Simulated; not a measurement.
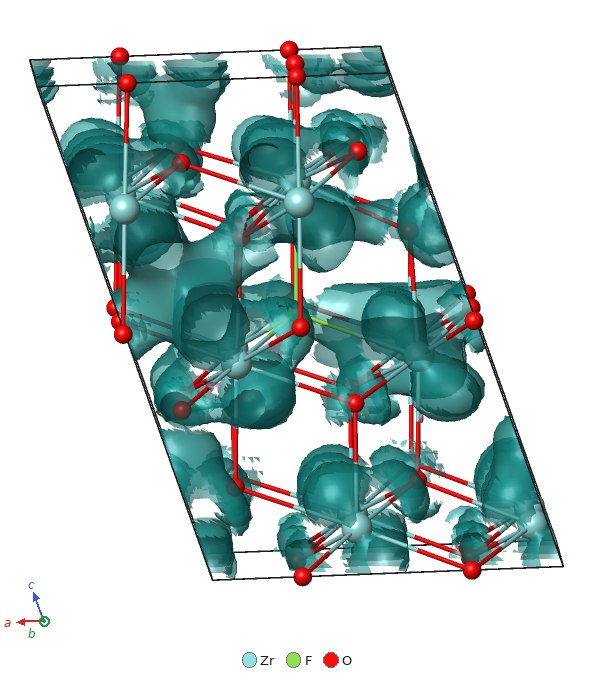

Figure. F on an oxygen site in ZrO2 (36-site supercell, charge +1 at the neutral defect's positions). Change of density from the neutral defect, for each electron removed, positive where density is lost: teal surfaces at +0.003 and pink ones at −0.003 1/Å³, in the supercell (defect at the centre) seen at an oblique angle (the regions close to the nuclei are left out). Cores are masked to 1.0 Å (Zr), 0.6 Å (F) and 0.6 Å (O).

Host space group Fm-3m; k mesh 2×2×2, Gaussian smearing of 0.05 eV; spin-polarised; the charge is compensated by a uniform background, with no correction for the cell's size. Periodic copies of the defect are only 7.2 Å apart, so its states may overlap. The defect started at one place with small seeded moments; other sites and spin states weren't tried.

Level of theory: DFT PBE, scalar-relativistic, plane waves, PAW.

In a PAW calculation such maps are meaningful between the atoms, not at the nuclei.

**Where does the charge come from or go?**

The map is the change of the whole density, so it holds the host's screening as well as the carrier: under 10 % of it stands above the even share that like atoms far from the site hold, and about 35 % lies on the eleven atoms within 2.5 Å of the site, out of 36. The largest shares are on one Zr atom 2.3 Å from the site (under 10 %). Shares are sums over atomic cells sized by the Bader volumes. The moment goes from 0.5 to 0.0 μB; a value that isn't whole means levels partly filled, by the smearing or over the k-points. The neutral cell has no gap at its Fermi level: its highest electrons sit in a partly filled band, so moments needn't be whole; PBE's narrow gaps, its spreading of carriers and the small cell can add to this.

Time and hardware: 4 timed runs behind this (inputs of 36 atoms) needed 5.3 s to 3.3 min of wall time each, on 4 threads of Intel Xeon Platinum 8488C (Sapphire Rapids). Launch command: `dft run input.yaml --threads 4 --pin off --max-ram 10240MiB --backend cpu --events-out ev --progress --plain --runs-dir out`. The machines were shared, and the program was a development build.
